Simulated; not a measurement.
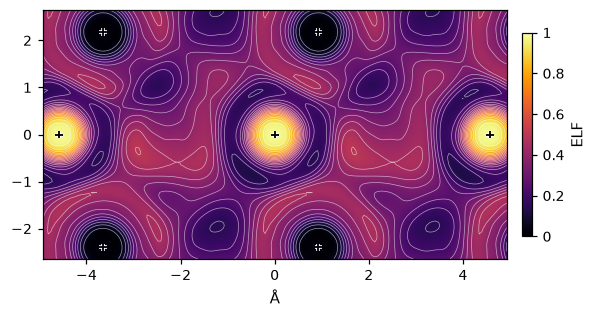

The electron localisation function on a plane through atoms (crosses mark nuclei in the plane).

These are results of an electronic-structure code, DFT r2SCAN, scalar-relativistic, plane waves, PAW, not measurements.

Candidates:
A. PtSe$_{2}$, a = 3.72 Å, b = 3.72 Å, c = 5.82 Å, α = 90.00°, β = 90.00°, γ = 120.00°. Space group P-3m1; a cell that goes back to a database of computed crystals (as listed there, or changed since), not necessarily the ambient phase.
B. CoGe, a = 4.58 Å, b = 4.58 Å, c = 4.58 Å, α = 90.00°, β = 90.00°, γ = 90.00°. Space group P2₁3; a cell that goes back to a database of computed crystals (as listed there, or changed since), not necessarily the ambient phase; the program warned that a starting moment wasn't kept; spin-polarised, but the moments vanished.

> Which candidate gave the map?

Candidate B: CoGe on the (100) plane of the conventional cell, which holds Co and Ge. Co–Ge (2.37 Å): the ELF is about 0.40 at the midpoint. Co–Ge (2.58 Å): the ELF is about 0.40 at the midpoint.

Of two timed runs behind this (r2SCAN cell relaxation; inputs of 3 to 8 atoms), the shorter took 1.9 min of wall time and the longer 6.3 min, on 1 to 2 threads of Arm Neoverse V2 or Intel Xeon Platinum 8375C (Ice Lake). The hosts were shared, so the times are rough. The program was a development build.
